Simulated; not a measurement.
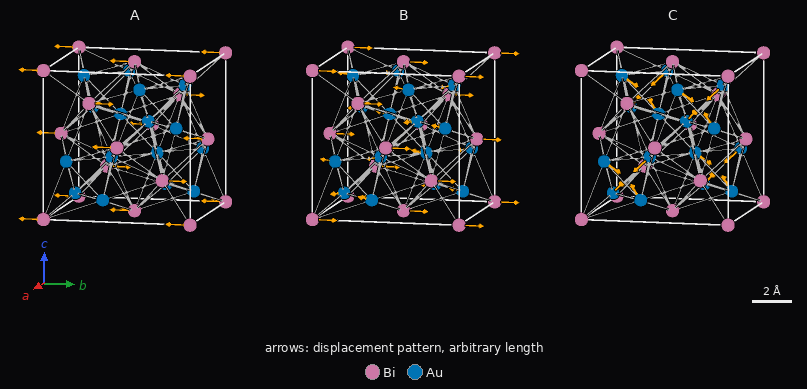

Modes of crystalline BiAu2, space group Fd-3m (No. 227), at the zone centre (one member of each degenerate set). The orange arrows give the relative displacements of the atoms. Style: ball-and-stick. Shown: the conventional cell (4 times the calculation's cell), slightly off an axis. Lengths and directions refer to the drawn axes.

Computed with DFT LDA, scalar-relativistic, plane waves, PAW.

The frequencies depend somewhat on the k-mesh and the smearing.

### Give the symmetry species and the selection rules of each.

A is T₂g, Raman-active by symmetry (65 cm⁻¹). B is T₁u, infrared-active by symmetry (59 cm⁻¹). C is A₂u, silent by symmetry (neither infrared- nor Raman-active) (196 cm⁻¹). The crystal has a centre of inversion, so no mode is both. In a metal the free carriers screen the infrared response.

The LDA phonon run behind this took 3.8 min of wall time on 2 threads of Arm Neoverse V1, with a peak memory of 3.1 GiB. The host was shared with other jobs. The program was a development build.
